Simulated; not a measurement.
A periodic structure is given below.

```
Al P
1.0
     3.88762    0.00000    0.00000
    -1.94381    3.36678    0.00000
     0.00000    0.00000    6.38084
Al P
2 2
Cartesian
  0.0000 2.2445 3.1907
  1.9438 1.1223 0.0003
  0.0000 2.2445 5.5829
  1.9438 1.1223 2.3925
```

What would you see if this were drawn?

Composition: AlP. It takes space group P6_3mc (No. 186) on a primitive hexagonal lattice. It belongs to the family called wurtzite. Content of the cell: 2 Al, 2 P (Z = 2). Al is linked to four P in a tetrahedral arrangement at 2.38 to 2.39 Å. P is linked to four Al in a tetrahedral arrangement at 2.38 to 2.39 Å. The bonds build a three-dimensional framework.

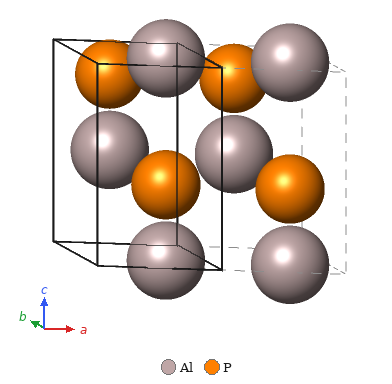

A space-filling rendering, viewed slightly off an axis. The conventional unit cell (solid box) is repeated to 2×1×1 cells.

The cell started as a structure listed in the Materials Project. Earlier steps of the study may have refined or changed the cell and positions. It went into a calculation with the program.

A run of the PBE single point behind this (48 atoms in its input) took 2.8 s of wall time on 4 threads of Arm Neoverse V2, with a peak memory of 0.81 GiB. The host was shared with other jobs. The program was a development build.
